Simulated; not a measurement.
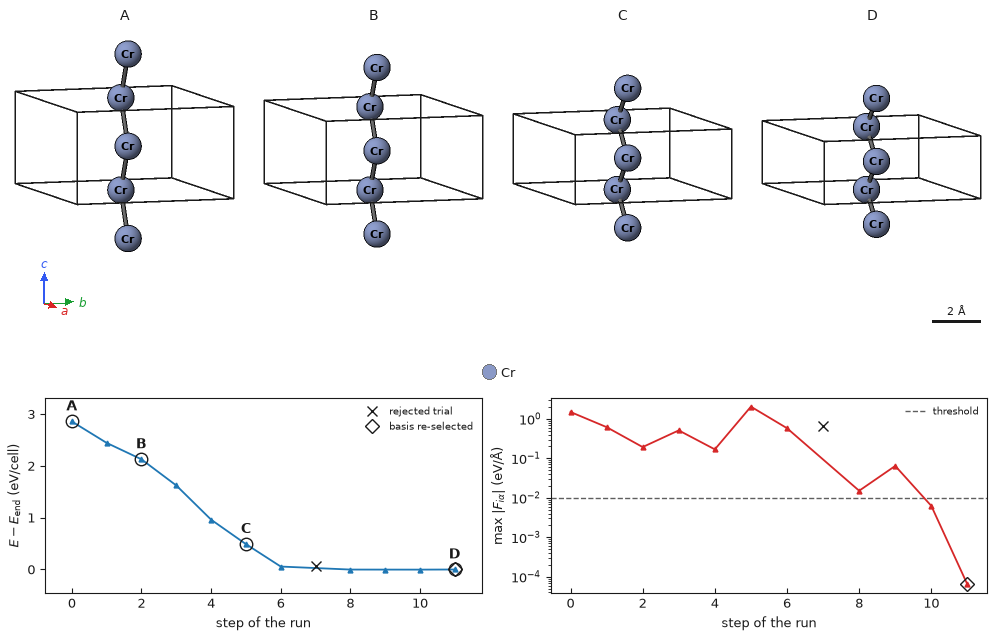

Frames of a relaxation of a wire of composition Cr, marked on the history of the run. Style: ball-and-stick. Shown: the cell of the calculation, with the vacuum cut short, slightly off an axis.

Case: zigzag chain of atoms.

Level of theory: DFT PBEsol, scalar-relativistic, plane waves, PAW.

Input
```yaml
crystal:
  lattice:
    - [10.0, 0.0, 0.0]
    - [0.0, 9.3, 0.0]
    - [0.0, 0.0, 3.9481712918]
  atoms:
    - { symbol: Cr, position: [0.4506478589, 0.5, 0.0], spin: 1.5 }
    - { symbol: Cr, position: [0.5493521411, 0.5, 0.5], spin: 1.5 }
basis:
  ecutwfc: 420
kpoints:
  mp_grid: { grid: [1, 1, 16] }
hamiltonian:
  xc: pbesol
scf:
  occupations: { method: gaussian, width: 0.05 }
output:
  forces: true
  stress: true
  eigenvalues: true
  populations: true
  write_density: true
  write_potential: true
  elf: true
  volumetric_format: npy
magnetization:
  spin_polarized: true
relax:
  adjacent_minimum: "off"
  f_tol: 0.01
  max_steps: 45
  cell: { fix: [a, b, alpha, beta, gamma], stress_tol: 0.03 }
```

Launched with:
```bash
dft run input.yaml --threads 2 --pin off --max-ram 5120MiB --backend cpu --events-out ev --progress --plain --runs-dir out
```

### What happens along the run?

The largest moves relative to the structure's centre, 0.18 Å, are those of Cr1 and Cr2. Along the periodic axis the drawn cell goes c 3.948 → 2.693 Å (−31.8 %). Near-neighbour distances that change, for instance: Cr1–Cr1 3.948 → 2.693 Å, Cr1–Cr2 2.207 → 1.911 Å. Among the angles between lasting bonds that change: Cr2–Cr1–Cr2 126.9° → 89.6°. The energy falls by 2.859 eV per cell of the calculation in 9 accepted moves (11 points after the start). The largest force component goes from 1.5 to under 0.0001 eV/Å. The line search rejected the trial step at point 7 of the run, counted from 0. The SCF was repeated once at an unchanged geometry on a basis and grid sized afresh for the cell, which shifted the energy by 2.4 meV per cell of the calculation at most. The program noted that the starting moments weren't kept. The run may lie on a higher electronic state than the lowest, so the end point isn't shown to be the ground-state structure. Energy changes below include the shifts from bases selected anew. From step 0 to 2: energy −0.731 eV per cell of the calculation. From step 2 to 5: Cr atoms move most (0.22 Å), energy −1.637 eV per cell of the calculation. From step 5 to 11: Cr atoms move most (0.03 Å), energy −0.490 eV per cell of the calculation.

```
step  E − E(0), meV/atom  largest force component, eV/Å                      note
   0                0.00                         1.4945                          
   1             -206.98                         0.6177                          
   2             -365.67                         0.1931                          
   3             -618.05                         0.5106                          
   4             -948.32                         0.1688                          
   5            -1184.32                         2.0396                          
   6            -1401.05                         0.5805                          
   7            -1397.52                         0.6757                  rejected
   8            -1430.15                         0.0151                          
   9            -1430.54                         0.0643                          
  10            -1430.74                         0.0062                          
  11            -1429.54                         0.0001  same geometry, new basis
```

Limits of the set-up: the k-point mesh may be coarse for a cell with partly filled bands.

Cost: the PBEsol cell relaxation behind this (2 atoms in its input) took 87 s of wall time on 2 threads of Arm Neoverse V1, with a peak memory of 0.6 GiB. The host was shared, and the program was a development build.
